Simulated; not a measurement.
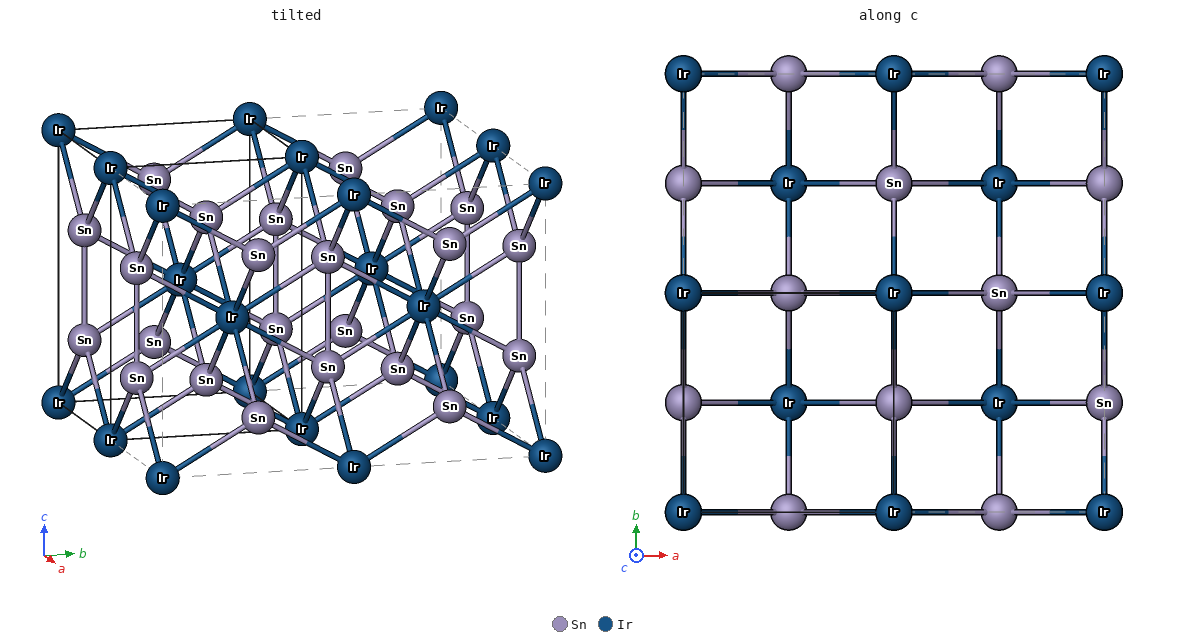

Structure drawing (ball-and-stick), viewed slightly off an axis and along the c axis. The drawing covers 2×2×1 cells, and the solid lines enclose one conventional unit cell. Cell: a = 4.317 Å, b = 4.496 Å, c = 6.291 Å, α = 90.00°, β = 90.00°, γ = 90.00°.

It has the composition Sn₂Ir. The atoms follow space group Immm (No. 71); the Bravais lattice is body-centred orthorhombic. Atoms per cell: 6 (4 Sn, 2 Ir). With all contacts inside bonding distance counted, the coordination numbers are Sn 5 and Ir 8.

Starting structure: a structure as deposited in the Crystallography Open Database. The cell was then strained or its atoms displaced on purpose. It was run through an electronic-structure code as a DFT input.

At this level of theory the cell isn't at rest (compressed, at 14 GPa and force components up to 5.2 eV/Å), so its distances can differ from those at equilibrium, the more so the softer the solid.

Time and hardware: the PBEsol single point behind this (3 atoms in its input) took 11 s of wall time on one thread (processor not recorded). The program was a development build.
